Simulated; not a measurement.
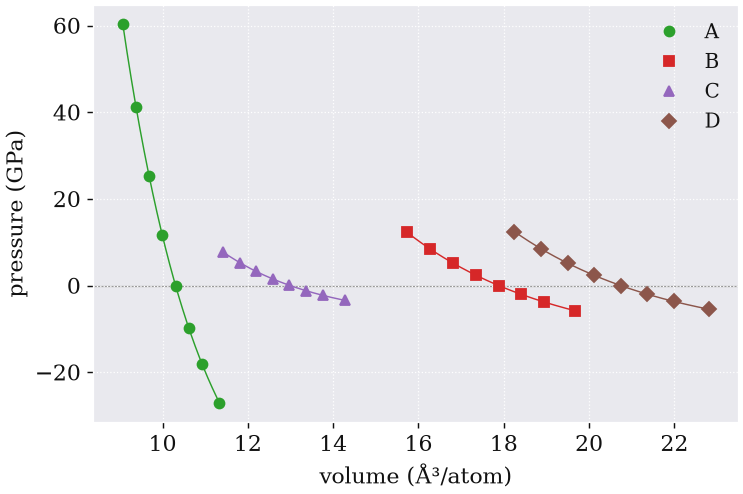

The picture above shows the pressure against volume, with one curve for each compound, for CdS, MgS, NaF and WN (all in space group Fm-3m (No. 225)). The labels are replaced by letters.

Calculation: third-order Birch-Murnaghan fit to density functional energies at scaled volumes of the given relaxed cell, shape and atoms relaxed at each volume (as far as symmetry leaves them free); energies count from the fitted minimum; plane waves with PAW datasets, Γ-centred k mesh. Level: PBE, no spin polarisation.

- wave cutoff: 420 eV
- occupations: Gaussian

> Which letter stands for which compound?

A: WN; B: MgS; C: NaF; D: CdS.

Caveats: a crossing between the sampled k points may be missed (CdS); far from the equilibrium volume (WN); no spin polarisation, a magnetic state may lie lower (WN).

Run times: 32 of the runs behind this (inputs of 2 atoms) needed 0.72 to 13 s of wall time each (median 2.1 s), on one thread of Arm Neoverse V1 or Arm Neoverse V2. The hosts were shared, and the program was a development build.
